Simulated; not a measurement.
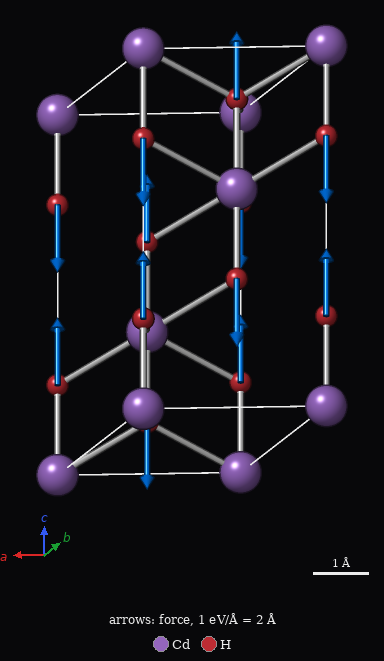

Starting geometry of a crystal of CdH2 (set up in R-3m) (coarse preliminary run) with the computed forces as blue arrows. A ball-and-stick model of the conventional cell (3 times the calculation's cell), seen from a free direction. Lengths and directions refer to the drawn axes.

Case: 2 H put on empty site 2 of 1 host cells, relaxed.

The calculation used an electronic-structure code, DFT PBE, scalar-relativistic, plane waves, PAW. Set-up: plane-wave cutoff 420 eV; k-point mesh 6 × 6 × 6; occupations gaussian; smearing width 0.1 eV; no spin polarisation; cell and atoms relaxed; force threshold 0.0325 eV/Å; at most 70 steps.

### What follows when this structure is relaxed?

It isn't relaxed: the largest force vector, on H atoms, is 0.68 eV/Å. The atoms end up moving mostly along the starting forces (cosine between the two patterns 1.00). The energy falls by 559 meV per atom in 17 accepted moves (21 points after the start). Largest force component: 0.68 eV/Å at the start, 0.0056 eV/Å at the end. The pressure goes from 47.05 to −0.02 GPa. The line search rejected the trial step at point 15 of the run, counted from 0. The SCF was repeated 3 times at an unchanged geometry on a basis and grid sized afresh for the cell, which shifted the energy by 43.7 meV per atom at most. The largest moves relative to the cell, 0.13 Å, are those of H atoms. Cd stays in place. The volume changes by +96.4 %, with a = b 3.335 → 4.980 Å (+49.3 %), c 7.187 → 6.330 Å (−11.9 %). Some distances before and after: Cd–H 2.016 → 2.902 Å, Cd–H 1.797 → 1.713 Å. Near contacts open: Cd–H (2.02 → 2.90 Å). The space group stays R-3m (No. 166).

The PBE cell relaxation behind this (3 atoms in its input) took 10 s of wall time on 2 threads of Arm Neoverse V2, with a peak memory of 0.3 GiB. Launch command: `dft run input.yaml --threads 2 --pin off --max-ram 5120MiB --backend cpu --events-out ev --progress --plain --runs-dir out`. The machine was shared with other jobs. The program was a development build.
